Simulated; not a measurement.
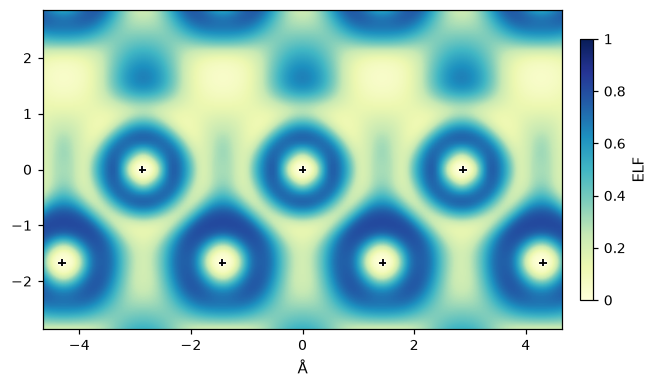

The electron localisation function on a plane through atoms (crosses mark nuclei in the plane).

Theory: DFT PBEsol, scalar-relativistic, plane waves, PAW.

Candidates:
A. Ga$_{2}$AsP (slab), a = 3.92 Å, b = 3.92 Å, c = 25.37 Å, α = 90.00°, β = 90.00°, γ = 120.00°. Not relaxed (largest force component 0.7 eV/Å).
B. WC, a = 2.89 Å, b = 2.89 Å, c = 2.87 Å, α = 90.00°, β = 90.00°, γ = 120.00°. Space group P-6m2; a structure from a database of computed crystals, not necessarily the ambient phase; changed on purpose from its base cell (uniaxial strain along c, a, b and atoms relaxed: +1.5 %); computed pressure about −4 GPa in this cell.

Q: Which candidate gave the map?

A: Candidate B: WC on the (110) plane of the conventional cell, which holds W and C. W–C (2.20 Å): the ELF peaks at about 0.80 in the valence shell of C, 0.7 Å from its nucleus, and is about 0.30 at the midpoint. W–W (2.87 Å): the ELF is about 0.30 at the midpoint.

Wall-clock times: PBEsol single point (8 atoms), 30 s on one thread of Arm Neoverse V2; PBEsol cell relaxation (2 atoms), 3.5 min on one thread of Arm Neoverse V1. The times give a sense of scale, and aren't a controlled comparison. The hosts were shared, so the times are rough. The program was a development build.
